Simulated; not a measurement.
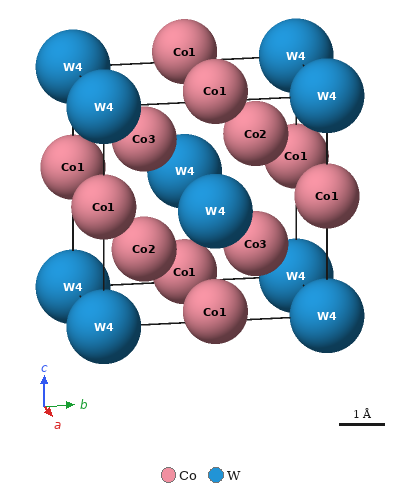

The input geometry of run A (spheres-only view of the cell 2 times as large as that of the calculation, set on its symmetry axes, seen slightly off an axis; atoms are numbered from 1 in the order of the input).

**Two runs on Co$_{3}$W**

System: Co$_{3}$W (Amm2, 4 atoms in the cell).
Method of run A: DFT PBE, scalar-relativistic, plane waves, PAW, spin-polarised.

The structure derives from a Materials Project entry. Text and figures count atoms from 1; the logs count them from 0 in places.

**Input, run A**
```yaml
crystal:
  lattice:
    - [3.595157934, 0.0, 0.0]
    - [0.0, 3.595157934, 0.0]
    - [0.0, 0.0, 3.595157934]
  atoms:
    - { symbol: Co, position: [0.5442536959, 0.4557463041, 0.0], spin: -0.36 }
    - { symbol: Co, position: [0.5, 0.0, 0.5], spin: -0.36 }
    - { symbol: Co, position: [0.0, 0.5, 0.5], spin: -0.36 }
    - { symbol: W, position: [0.0, 0.0, 0.0], spin: 0.11 }
basis:
  ecutwfc: 420
kpoints:
  mp_grid: { grid: [14, 14, 14] }
hamiltonian:
  xc: pbe
scf:
  occupations: { method: gaussian, width: 0.15 }
output:
  forces: true
  stress: true
  eigenvalues: true
  populations: true
magnetization:
  spin_polarized: true
```

Launched with:
```bash
dft run input.yaml --threads 1 --pin off --max-ram 2560MiB --backend cpu --events-out ev --progress --plain --runs-dir out
```

Hardware: 1 thread of Intel Xeon (Sapphire Rapids), 64 GiB of memory available, shared host.

**Output, shortened to warnings, some set-up lines, iterations and results (run A)**
```
Basis set: ecut = 420 eV, 925 PW (Γ), exchange–correlation on 50×50×50 points (8 copies of the dense FFT grid, shifted against one another)
Symmetry: 4 space group operations
k-points: 456 of 2744 (time reversal used)
Initial density: superposition of atomic densities (chi_scale 0.1, normalization cell)
[...]
SCF iter   1: F=—  HF=-25761.619548 eV  |F-HF|=—  |Δ(HF+E_count)|=         —  Δρ=7.83e-2 (↑4.40e-2 ↓7.83e-2)  dr2=3.82e0  dr2_m=2.08e-1  M=-0.352 μB ∫|m|=0.528 μB  β_m=0.30  …
SCF iter   2: F=—  HF=-25760.430974 eV  |F-HF|=—  |Δ(HF+E_count)|=    1.19e0  Δρ=2.50e-2 (↑2.50e-2 ↓2.44e-2)  dr2=1.11e0  dr2_m=3.53e-2  M=-0.479 μB ∫|m|=0.695 μB  β_m=0.35  …
SCF iter   3: F=—  HF=-25761.576915 eV  |F-HF|=—  |Δ(HF+E_count)|=    1.15e0  Δρ=2.10e-2 (↑2.10e-2 ↓1.78e-2)  dr2=9.78e-1  dr2_m=4.50e-3  M=-0.541 μB ∫|m|=0.786 μB  β_m=0.68  …
SCF iter   4: F=—  HF=-25763.288537 eV  |F-HF|=—  |Δ(HF+E_count)|=    1.71e0  Δρ=2.15e-2 (↑1.20e-2 ↓2.15e-2)  dr2=5.81e-1  dr2_m=1.15e-2  M=-0.654 μB ∫|m|=0.985 μB  β_m=0.81  …
SCF iter   5: F=—  HF=-25763.226365 eV  |F-HF|=—  |Δ(HF+E_count)|=   6.22e-2  Δρ=1.21e-2 (↑1.21e-2 ↓1.08e-2)  dr2=1.54e-1  dr2_m=1.98e-4  M=-0.665 μB ∫|m|=1.023 μB  β_m=0.91  …
[... 7 lines ...]
SCF iter  13: F=—  HF=-25763.268202 eV  |F-HF|=—  |Δ(HF+E_count)|=   9.81e-8  Δρ=1.67e-5 (↑1.67e-5 ↓1.23e-5)  dr2=3.41e-7  dr2_m=3.27e-9  M=-0.704 μB ∫|m|=1.099 μB  β_m=0.93  …
SCF iter  14: F=—  HF=-25763.268202 eV  |F-HF|=—  |Δ(HF+E_count)|=   2.91e-8  Δρ=5.68e-6 (↑4.78e-6 ↓5.68e-6)  dr2=3.20e-8  dr2_m=1.04e-10  M=-0.704 μB ∫|m|=1.099 μB  β_m=0.97 …
SCF iter  15: F=—  HF=-25763.268202 eV  |F-HF|=—  |Δ(HF+E_count)|=   1.39e-8  Δρ=9.23e-6 (↑8.99e-6 ↓9.23e-6)  dr2=1.33e-7  dr2_m=5.02e-11  M=-0.704 μB ∫|m|=1.099 μB  β_m=0.71 …
SCF iter  16: F=-25763.268202 eV  HF=-25763.268202 eV  |F-HF|=1.12e-8  |Δ(HF+E_count)|=   9.60e-9  Δρ=2.58e-6 (↑2.54e-6 ↓2.58e-6)  dr2=1.25e-8  dr2_m=1.57e-12  M=-0.704 μB …
SCF 1 converged in 16 iterations: F = -25763.268202 eV  dr2 = 1.25e-8
SCF converged after 16 iterations
Magnetization: -0.7044 μB (32.1478 up, 32.8522 down)
Absolute magnetization: 1.0992 μB (∫|ρ↑−ρ↓|, with the PAW one-centre terms)
Spin contamination: 0.0210 ħ² per cell (⟨S²⟩ above its minimum at these occupations)
Per-site moments (μB) at R_I (Å): [(-0.2953642110999719, 0.9558287286678743), (-0.2997790088946043, 1.0054529191796844), (-0.299779008894604, 1.0054529191796844), (0.07805250291463234, 0.9558287286678743)]
Free energy (F): -25763.268202 eV
Harris-Foulkes:  -25763.268202 eV  (|F-HF|=1.12e-8)
Internal energy: -25763.237686 eV  (E = F + TS)
E sigma→0 (E₀):  -25763.252944 eV
Entropy (-TS):   -0.030516 eV (-7.629 meV/atom)
Fermi energy:    20.934369 eV
--- Per-component energies (eV) ---
  E_band       = -728.298754
  E_kinetic    = 1820.348715
  E_local      = -9311.472865  (includes V_loc(G=0)·N_el)
  E_nonlocal   = 1359.120142
  E_hartree    = 3926.565472
  E_xc         = -746.955856
  E_vxc        = -858.484474  (∫ρ·V_xc dr)
  E_paw        = -13107.115487  (= ΣΔE_a)
  E_vpaw       = -1590.931643  (= ΣTr[D̂ρ^β])
  E_aug_tail   = 0.000211  (compensation charges beyond the density's cutoff)
  E_ewald      = -9703.728018
  E_smearing   = -0.030516  (= −TS)
  E_closure    = 0.000000  (closes the sum)
  Σ components = -25763.268202   (vs F -25763.268202, Δ=0.00e0)
--- Forces (eV/Å), atoms counted from 1 ---
  atom   1  Co    -1.57804195     1.57804195     0.00000000
  atom   2  Co     0.17990780    -0.63089505     0.00000000
  atom   3  Co     0.63089505    -0.17990780     0.00000000
  atom   4  W      0.76722672    -0.76722672     0.00000000
  max |Σ_I F_I| component: 1.24e-5 eV/Å
--- Stress (GPa, compression-positive) ---
        3.813637      -2.469380       0.000000
       -2.469380       3.813637       0.000000
        0.000000       0.000000       3.290047
  P = ⅓ Tr σ = 3.6391 GPa (36.391 kbar)
--- Löwdin populations: 4 sites ---
  site symbol       q [e]    m [muB]
     0     Co     16.7629    -0.2943
     1     Co     16.7689    -0.3003
     2     Co     16.7689    -0.3003
     3      W     13.9406     0.1478
  spilling = 0.011671 (of n_electrons = 65.000000)
```

The input of run B differs as follows (lines with − go, lines with + come):
```diff
-    - { symbol: Co, position: [0.5442536959, 0.4557463041, 0.0], spin: -0.36 }
+    - { symbol: Co, position: [0.4409950722, 0.5590049278, 0.0], spin: -0.36 }
```

What does this change do to the results?

With the same functional and potentials, run B lies 51.2 meV per atom higher. The pressure goes from 3.64 to 6.55 GPa. The largest force goes from 2.232 to 3.257 eV/Å. The number of SCF iterations is the same.

**Output, shortened to warnings, some set-up lines, iterations and results (run B)**
```
Basis set: ecut = 420 eV, 925 PW (Γ), exchange–correlation on 50×50×50 points (8 copies of the dense FFT grid, shifted against one another)
Symmetry: 4 space group operations
k-points: 456 of 2744 (time reversal used)
Initial density: superposition of atomic densities (chi_scale 0.1, normalization cell)
[...]
SCF iter   1: F=—  HF=-25761.263841 eV  |F-HF|=—  |Δ(HF+E_count)|=         —  Δρ=7.61e-2 (↑4.52e-2 ↓7.61e-2)  dr2=3.82e0  dr2_m=1.74e-1  M=-0.394 μB ∫|m|=0.575 μB  β_m=0.30  …
SCF iter   2: F=—  HF=-25760.138738 eV  |F-HF|=—  |Δ(HF+E_count)|=    1.13e0  Δρ=2.49e-2 (↑2.49e-2 ↓2.40e-2)  dr2=1.13e0  dr2_m=2.68e-2  M=-0.518 μB ∫|m|=0.741 μB  β_m=0.35  …
SCF iter   3: F=—  HF=-25761.317310 eV  |F-HF|=—  |Δ(HF+E_count)|=    1.18e0  Δρ=2.10e-2 (↑2.10e-2 ↓1.82e-2)  dr2=9.91e-1  dr2_m=4.11e-3  M=-0.569 μB ∫|m|=0.820 μB  β_m=0.67  …
SCF iter   4: F=—  HF=-25763.091579 eV  |F-HF|=—  |Δ(HF+E_count)|=    1.77e0  Δρ=2.02e-2 (↑1.30e-2 ↓2.02e-2)  dr2=5.73e-1  dr2_m=6.87e-3  M=-0.648 μB ∫|m|=0.974 μB  β_m=0.80  …
SCF iter   5: F=—  HF=-25763.018211 eV  |F-HF|=—  |Δ(HF+E_count)|=   7.34e-2  Δρ=1.24e-2 (↑1.24e-2 ↓1.13e-2)  dr2=1.59e-1  dr2_m=1.39e-4  M=-0.646 μB ∫|m|=0.989 μB  β_m=0.90  …
[... 7 lines ...]
SCF iter  13: F=—  HF=-25763.063541 eV  |F-HF|=—  |Δ(HF+E_count)|=   1.02e-7  Δρ=1.75e-5 (↑1.40e-5 ↓1.75e-5)  dr2=3.66e-7  dr2_m=5.64e-9  M=-0.675 μB ∫|m|=1.043 μB  β_m=0.92  …
SCF iter  14: F=—  HF=-25763.063542 eV  |F-HF|=—  |Δ(HF+E_count)|=   1.40e-8  Δρ=5.00e-6 (↑4.45e-6 ↓5.00e-6)  dr2=2.17e-8  dr2_m=5.18e-10  M=-0.675 μB ∫|m|=1.043 μB  β_m=0.96 …
SCF iter  15: F=—  HF=-25763.063542 eV  |F-HF|=—  |Δ(HF+E_count)|=   4.25e-9  Δρ=3.97e-6 (↑3.97e-6 ↓3.48e-6)  dr2=1.73e-8  dr2_m=8.60e-11  M=-0.675 μB ∫|m|=1.044 μB  β_m=0.98 …
SCF iter  16: F=-25763.063541 eV  HF=-25763.063542 eV  |F-HF|=8.41e-9  |Δ(HF+E_count)|=   1.39e-9  Δρ=2.42e-6 (↑2.09e-6 ↓2.42e-6)  dr2=9.50e-9  dr2_m=1.46e-11  M=-0.675 μB …
SCF 1 converged in 16 iterations: F = -25763.063541 eV  dr2 = 9.50e-9
SCF converged after 16 iterations
Magnetization: -0.6747 μB (32.1627 up, 32.8373 down)
Absolute magnetization: 1.0439 μB (∫|ρ↑−ρ↓|, with the PAW one-centre terms)
Spin contamination: 0.0197 ħ² per cell (⟨S²⟩ above its minimum at these occupations)
Per-site moments (μB) at R_I (Å): [(-0.2749659722117699, 0.9248912287772153), (-0.2889350709314196, 0.9925689583647135), (-0.2889350709314197, 0.9925689583647135), (0.06945395383001178, 0.9248912287772153)]
Free energy (F): -25763.063541 eV
Harris-Foulkes:  -25763.063542 eV  (|F-HF|=8.41e-9)
Internal energy: -25763.030244 eV  (E = F + TS)
E sigma→0 (E₀):  -25763.046893 eV
Entropy (-TS):   -0.033297 eV (-8.324 meV/atom)
Fermi energy:    20.917805 eV
--- Per-component energies (eV) ---
  E_band       = -728.949693
  E_kinetic    = 1821.821994
  E_local      = -9351.509891  (includes V_loc(G=0)·N_el)
  E_nonlocal   = 1360.053906
  E_hartree    = 3945.995537
  E_xc         = -747.217009
  E_vxc        = -858.836589  (∫ρ·V_xc dr)
  E_paw        = -13107.962088  (= ΣΔE_a)
  E_vpaw       = -1592.461329  (= ΣTr[D̂ρ^β])
  E_aug_tail   = 0.000204  (compensation charges beyond the density's cutoff)
  E_ewald      = -9684.212896
  E_smearing   = -0.033297  (= −TS)
  E_closure    = 0.000000  (closes the sum)
  Σ components = -25763.063541   (vs F -25763.063541, Δ=0.00e0)
--- Forces (eV/Å), atoms counted from 1 ---
  atom   1  Co     2.30287847    -2.30287847     0.00000000
  atom   2  Co    -0.22063295     0.83424360     0.00000000
  atom   3  Co    -0.83424360     0.22063295     0.00000000
  atom   4  W     -1.24798066     1.24798066     0.00000000
  max |Σ_I F_I| component: 2.13e-5 eV/Å
--- Stress (GPa, compression-positive) ---
        6.883422      -4.506484       0.000000
       -4.506484       6.883422       0.000000
        0.000000       0.000000       5.883480
  P = ⅓ Tr σ = 6.5501 GPa (65.501 kbar)
--- Löwdin populations: 4 sites ---
  site symbol       q [e]    m [muB]
     0     Co     16.7621    -0.2739
     1     Co     16.7724    -0.2899
     2     Co     16.7724    -0.2899
     3      W     13.9423     0.1395
  spilling = 0.011550 (of n_electrons = 65.000000)
```

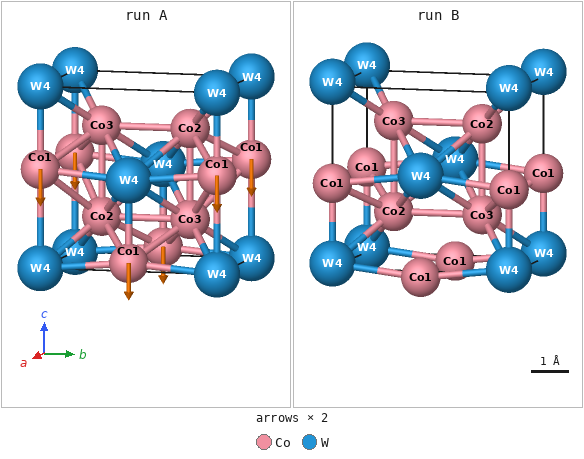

The two input geometries at one scale (ball-and-stick view of the cell 2 times as large as that of the calculation, set on its symmetry axes, seen slightly off an axis). The orange arrows on the first give the shifts of the atoms relative to the cell, magnified 2 times. The largest move is that of Co1, 0.53 Å. W stays in place. The lattice vectors keep their values. Among the contacts that change: Co1–W4 2.317 → 2.842 Å, Co1–Co2 2.437 → 2.705 Å.

**The two runs side by side**

```tsv
quantity	run A	run B
outcome	converged	converged
free energy per atom (eV)	−6440.8171	−6440.7659
energy per atom, smearing taken to zero (eV)	−6440.8132	−6440.7617
gap on the mesh (eV)	0.00	0.00
net moment of the cell (μB)	−0.70	−0.67
absolute moment of the cell (μB)	1.10	1.04
pressure (GPa)	3.64	6.55
largest force (eV/Å)	2.232	3.257
SCF iterations	16	16
irreducible k-points	456	456
plane waves at Γ	925	925
wall time (shared host)	3.8 min	4 min
```

For both runs: Spin–orbit coupling is left out, which matters for W. For run B: The cell is under a pressure of 6.6 GPa at this level, so it is not at its volume of zero pressure.
